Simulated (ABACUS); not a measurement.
# ZrC (Fm-3m) in ABACUS: reference runs, part 2 of 3

ABACUS 3.10.1.

### Step 8. Equation of state, PBE, 14.02 Å³/atom (volume scaled by 1.06)

File INPUT:

```
INPUT_PARAMETERS
suffix              ZrC
calculation         scf
basis_type          pw
pseudo_dir          ./
symmetry            1
dft_functional      pbe
ecutwfc             82
pseudo_rcut         10
nspin               1
nbands              12
ks_solver           dav
smearing_method     fd
smearing_sigma      0.00367493
scf_thr             1e-08
scf_nmax            100
mixing_type         broyden
mixing_beta         0.7
cal_force           1
cal_stress          1
kpar                4
```

File STRU:

```
ATOMIC_SPECIES
Zr 91.2240 Zr.upf
C 12.0110 C.upf

LATTICE_CONSTANT
1.8897261246

LATTICE_VECTORS
0.0000000000 2.4113843250 2.4113843250
2.4113843250 0.0000000000 2.4113843250
2.4113843250 2.4113843250 0.0000000000

ATOMIC_POSITIONS
Direct

Zr
0.0
1
0.5000000000 0.5000000000 0.5000000000 1 1 1

C
0.0
1
0.0000000000 0.0000000000 0.0000000000 1 1 1
```

File KPT:

```
K_POINTS
0
Gamma
10 10 10 0 0 0
```

Potentials or basis: PseudoDojo NC SR 0.4.1 PBE standard, plane waves.

On the command line:

```console
$ OMP_NUM_THREADS=1 mpirun -np 4 abacus > log
```

running log:

```text
ABACUS v3.10.1

               Atomic-orbital Based Ab-initio Computation at UStc

 ------------------------------------------------------------------------------------

 READING GENERAL INFORMATION
                           global_out_dir = OUT.ZrC/
                           global_in_card = INPUT
                               pseudo_dir = ./
                              orbital_dir =
                                    DSIZE = 4
                                    GSIZE = 1

 READING UNITCELL INFORMATION
                                    ntype = 2
                  lattice constant (Bohr) = 1.88973
              lattice constant (Angstrom) = 1

[... 441 lines left out ...]
 6/12 kpoint (Cartesian) = 0.10367 0.10367 0.10367 (2362 pws)
       1       -34.6377     0.00800000
       2       -13.1006     0.00800000
       3       -12.5235     0.00800000
       4       -12.5235     0.00800000
       5        5.39902     0.00800000
       6        8.71155     0.00800000
       7        11.0235     0.00800000
       8        11.0235     0.00800000
       9        17.8038    3.42321e-38
      10        17.8038    3.42321e-38
      11        18.5672    8.02361e-45
      12        19.9341    1.07457e-56

[... levels at 6 further k points ...]

------------------------------------------------------------------------------------------
 TOTAL-FORCE (eV/Angstrom)
------------------------------------------------------------------------------------------
                       Zr1         0.0000000000         0.0000000000         0.0000000000
                        C1         0.0000000000         0.0000000000         0.0000000000
------------------------------------------------------------------------------------------

----------------------------------------------------------------
 TOTAL-STRESS (KBAR)
----------------------------------------------------------------
      -136.6402363461         0.0000000000        -0.0000000000
         0.0000000000      -136.6402363461        -0.0000000000
         0.0000000000        -0.0000000000      -136.6402363461
----------------------------------------------------------------
 TOTAL-PRESSURE: -136.640236 KBAR

 --------------------------------------------
 !FINAL_ETOT_IS -1543.0158934507660433 eV
 --------------------------------------------
```

stdout:

```text
ABACUS
v3.10.1

               Atomic-orbital Based Ab-initio Computation at UStc

[... 36 lines left out ...]
----------------------------------------------------------------
 TOTAL-STRESS (KBAR)
----------------------------------------------------------------
      -136.6402363461         0.0000000000        -0.0000000000
         0.0000000000      -136.6402363461        -0.0000000000
         0.0000000000        -0.0000000000      -136.6402363461
----------------------------------------------------------------
 TOTAL-PRESSURE: -136.640236 KBAR
```

Wall time 9.9 s (4 MPI ranks of Intel Xeon Platinum 8488C (Sapphire Rapids), shared host); peak memory 0.32 GiB.

What came out:

| Quantity | Value |
| --- | --- |
| Free energy | -1543.0159 eV |
| Pressure | -13.7 GPa |
| Band gap on the k mesh | none (metal or under the smearing width) |

### Step 9. Equation of state, PBE

Potentials or basis: PseudoDojo NC SR 0.4.1 PBE standard, plane waves.

No new run: the results of the series are fitted here.

Results:

| Item | Value |
| --- | --- |
| Equilibrium volume | 13.06 Å³/atom |
| Bulk modulus | 222 GPa |
| Pressure derivative of the bulk modulus | 4.1 |

Energy against volume, from the lowest point:
| volume (Å³/atom) | energy (meV/atom) |
| --- | --- |
| 12.434 | 22.08 |
| 12.699 | 6.77 |
| 12.963 | 0.00 |
| 13.228 | 0.94 |
| 13.493 | 8.82 |
| 13.757 | 22.99 |
| 14.022 | 42.83 |

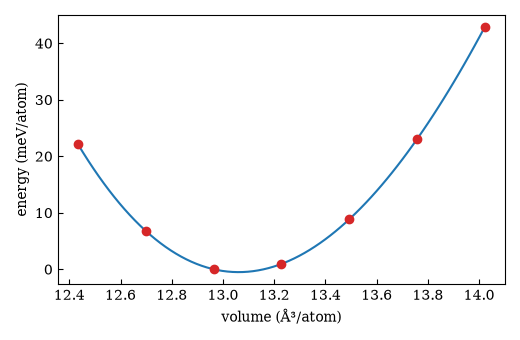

Energy against volume with the fitted curve.

### Step 10. Single point, PBE

INPUT is that of step 8.

STRU, as its differences from that of step 8:

```diff
@@ -8,5 +8,5 @@
 LATTICE_VECTORS
-0.0000000000 2.4113843250 2.4113843250
-2.4113843250 0.0000000000 2.4113843250
-2.4113843250 2.4113843250 0.0000000000
+0.0000000000 2.3650000000 2.3650000000
+2.3650000000 0.0000000000 2.3650000000
+2.3650000000 2.3650000000 0.0000000000
```

KPT is that of step 8.

Potentials or basis: PseudoDojo NC SR 0.4.1 PBE standard, plane waves.

On the command line:

```console
$ OMP_NUM_THREADS=1 mpirun -np 4 abacus > log
```

running log:

```text
ABACUS v3.10.1

               Atomic-orbital Based Ab-initio Computation at UStc

 ------------------------------------------------------------------------------------

 READING GENERAL INFORMATION
                           global_out_dir = OUT.ZrC/
                           global_in_card = INPUT
                               pseudo_dir = ./
                              orbital_dir =
                                    DSIZE = 4
                                    GSIZE = 1

 READING UNITCELL INFORMATION
                                    ntype = 2
                  lattice constant (Bohr) = 1.88973
              lattice constant (Angstrom) = 1

 READING ATOM TYPE 1
                               atom label = Zr
                      L=0, number of zeta = 1
                      L=1, number of zeta = 1
                      L=2, number of zeta = 1
             number of atom for this type = 1

 READING ATOM TYPE 2
                               atom label = C
                      L=0, number of zeta = 1
                      L=1, number of zeta = 1
                      L=2, number of zeta = 1
             number of atom for this type = 1

                        TOTAL ATOM NUMBER = 2
DIRECT COORDINATES
    atom                   x                   y                   z     mag                  vx                  vy                  vz
taud_Zr1            0.5000000000        0.5000000000        0.5000000000  0.0000        0.0000000000        0.0000000000        0.0000000000
taud_C1            0.0000000000        0.0000000000        0.0000000000  0.0000        0.0000000000        0.0000000000        0.0000000000

                          Volume (Bohr^3) = 178.534
                             Volume (A^3) = 26.4559

 Lattice vectors: (Cartesian coordinate: in unit of a_0)
                   +0              +2.365              +2.365
               +2.365                  +0              +2.365
               +2.365              +2.365                  +0
 Reciprocal vectors: (Cartesian coordinate: in unit of 2 pi/a_0)
            -0.211416           +0.211416           +0.211416
            +0.211416           -0.211416           +0.211416
            +0.211416           +0.211416           -0.211416
 The esolver type has been set to : ksdft_pw

                PAO radial cut off (Bohr) = 10

 Read in pseudopotential file is Zr.upf
                     pseudopotential type = NC
          exchange-correlation functional = PBE
                 nonlocal core correction = 1
                        valence electrons = 12
                                     lmax = 2
                           number of zeta = 4
                     number of projectors = 6
                           L of projector = 0
[... 5 lines left out ...]
                PAO radial cut off (Bohr) = 10

 Read in pseudopotential file is C.upf
                     pseudopotential type = NC
          exchange-correlation functional = PBE
                 nonlocal core correction = 1
                        valence electrons = 4
                                     lmax = 1
                           number of zeta = 2
                     number of projectors = 4
                           L of projector = 0
                           L of projector = 0
                           L of projector = 1
                           L of projector = 1
     initial pseudo atomic orbital number = 14

 SETUP THE ELECTRONS NUMBER
            electron number of element Zr = 12
      total electron number of element Zr = 12
             electron number of element C = 4
       total electron number of element C = 4
            AUTOSET number of electrons:  = 16
                           occupied bands = 8
                                   NBANDS = 12
                                   NLOCAL = 18

[... 117 lines left out ...]
           k-point number in this process = 12
       minimum distributed K point number = 11
[... stars of the k points ...]

[... K-POINTS CARTESIAN COORDINATES: 12 rows ...]

[... K-POINTS DIRECT COORDINATES: 12 rows ...]

 SETUP PLANE WAVES FOR WAVE FUNCTIONS
     energy cutoff for wavefunc (unit:Ry) = 82
              fft grid for wave functions = [ 40, 40, 40 ]
                    number of plane waves = 2733
                         number of sticks = 253

 PARALLEL PW FOR WAVE FUNCTIONS
     PROC   COLUMNS(POT)             PW
        1            253           2733
 --------------- sum -------------------
        1            253           2733

 SETUP NONLOCAL PSEUDOPOTENTIALS IN PLANE WAVE BASIS
 Zr non-local projectors:
 projector 1 L=0
 projector 2 L=0
 projector 3 L=1
 projector 4 L=1
 projector 5 L=2
 projector 6 L=2
 C non-local projectors:
 projector 1 L=0
 projector 2 L=0
 projector 3 L=1
 projector 4 L=1
      TOTAL NUMBER OF NONLOCAL PROJECTORS = 26

 Init Non-Local PseudoPotential table :
 Init Non-Local-Pseudopotential done.

                                     npwx = 2252

 Make real space PAO into reciprocal space.
       max mesh points in Pseudopotential = 1001
     dq(describe PAO in reciprocal space) = 0.01
                                    max q = 1091

 number of pseudo atomic orbitals for Zr is 4
WARNING: norm of atomic wavefunction # 3 of atomic type Zr is 0.999918, renormalized
WARNING: norm of atomic wavefunction # 4 of atomic type Zr is 0.999492, renormalized

 number of pseudo atomic orbitals for C is 2
WARNING: norm of atomic wavefunction # 2 of atomic type C is 0.999989, renormalized

 -------------------------------------------
 SELF-CONSISTENT
 -------------------------------------------
                                 init_chg = atomic

 PW ALGORITHM --------------- ION=   1  ELEC=   1--------------------------------

 Density error is 0.609950677043
                          Error Threshold = 0.01
----------------------------------------------------------
     Energy           Rydberg                 eV
----------------------------------------------------------
 E_KohnSham     -113.1330933883      -1539.2547024469
 E_Harris       -114.6065355279      -1559.3019112183
 E_Fermi        0.9995154226         13.5991049868
----------------------------------------------------------
[... 75 lines left out ...]
 Density error is 4.63247023636e-09
                          Error Threshold = 2.62186781815e-10
----------------------------------------------------------
     Energy           Rydberg                 eV
----------------------------------------------------------
 E_KohnSham     -113.4156941335      -1543.0996828406
 E_KS(sigma->0) -113.4155994306      -1543.0983943413
 E_Harris       -113.4156277288      -1543.0987793592
 E_band         -3.8539737701        -52.4360032152
 E_one_elec     -8.0757374280        -109.8760445731
 E_Hartree      12.7513578824        173.4911244383
 E_xc           -24.3168635339       -330.8479015500
 E_Ewald        -93.7742616481       -1275.8642841572
 E_entropy(-TS) -0.0001894058        -0.0025769985
 E_descf        0.0000000000         0.0000000000
 E_exx          0.0000000000         0.0000000000
 E_Fermi        1.0785641286         14.6746178072
----------------------------------------------------------

 charge density convergence is achieved
 final etot is -1543.0996828 eV
 EFERMI = 14.674617807 eV

 STATE ENERGY(eV) AND OCCUPATIONS    NSPIN == 1
 1/12 kpoint (Cartesian) = 0.0000 0.0000 0.0000 (2229 pws)
       1       -33.5276     0.00200000
       2       -11.2525     0.00200000
       3       -11.2525     0.00200000
       4       -11.2525     0.00200000
       5        3.41563     0.00200000
       6        15.6014    1.78380e-11
       7        15.7493    9.26320e-13
       8        15.7493    9.26320e-13
       9        15.7493    9.26320e-13
      10        17.4249    2.58618e-27
      11        17.4249    2.58618e-27
      12        21.7510    6.86685e-65
[... 57 lines left out ...]
 6/12 kpoint (Cartesian) = 0.10571 0.10571 0.10571 (2252 pws)
       1       -33.4346     0.00800000
       2       -12.0474     0.00800000
       3       -11.3269     0.00800000
       4       -11.3269     0.00800000
       5        6.40024     0.00800000
       6        9.43537     0.00800000
       7        11.7873     0.00800000
       8        11.7873     0.00800000
       9        19.0560    7.03450e-41
      10        19.0560    7.03450e-41
      11        19.8692    6.07029e-48
      12        21.1435    5.18829e-59

[... levels at 6 further k points ...]

------------------------------------------------------------------------------------------
 TOTAL-FORCE (eV/Angstrom)
------------------------------------------------------------------------------------------
                       Zr1         0.0000000000         0.0000000000         0.0000000000
                        C1         0.0000000000         0.0000000000         0.0000000000
------------------------------------------------------------------------------------------

----------------------------------------------------------------
 TOTAL-STRESS (KBAR)
----------------------------------------------------------------
       -28.0427743736         0.0000000000        -0.0000000000
         0.0000000000       -28.0427743736        -0.0000000000
         0.0000000000        -0.0000000000       -28.0427743736
----------------------------------------------------------------
 TOTAL-PRESSURE: -28.042774 KBAR

 --------------------------------------------
 !FINAL_ETOT_IS -1543.0996828405889119 eV
 --------------------------------------------
```

Wall time 9 s (4 MPI ranks of AMD EPYC 7R43 (Zen 3), shared host); peak memory 0.28 GiB.

Results:

```
Free energy            : -1543.0997 eV
Pressure               : -2.8 GPa
Band gap on the k mesh : none (metal or under the smearing width)
```

[end of part 2 of 3]
